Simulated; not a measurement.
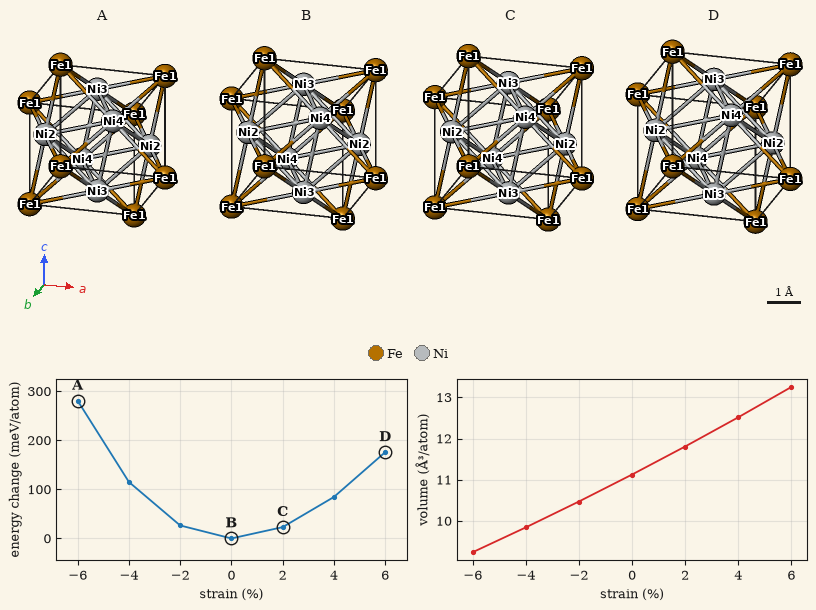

Members of a series of calculations on crystalline FeNi3 (set up in Pm-3m), marked on the first curve. The picture is a ball-and-stick view of the cell of the calculation, seen from a free direction.

Level of theory: DFT PBE, scalar-relativistic, plane waves, PAW. Set-up: plane-wave cutoff 420 eV; k-point mesh 12 × 12 × 12; occupations gaussian; smearing width 0.1 eV; collinear spin.

Describe the series.

Equal strain along all axes, cell held, atoms relaxed. A (strain −6.0 %): energy change 281 meV/atom, volume 9.24 Å³ per atom. B (strain 0.0 %): energy change 0.0 meV/atom, volume 11.13 Å³ per atom. C (strain 2.0 %): energy change 23.0 meV/atom, volume 11.81 Å³ per atom. D (strain 6.0 %): energy change 176 meV/atom, volume 13.25 Å³ per atom. The rest compares A with D. Cell: a = b = c 3.331 → 3.756 Å (+12.8 %). Volume +43.4 %. Some distances before and after: Fe–Ni 2.355 → 2.656 Å, Ni–Ni 2.355 → 2.656 Å.

Time and hardware: 7 of the runs behind this (PBE single point; inputs of 4 atoms) took 26 to 37 s of wall time each (median 30 s), on one thread (processor not recorded). The program was a development build.
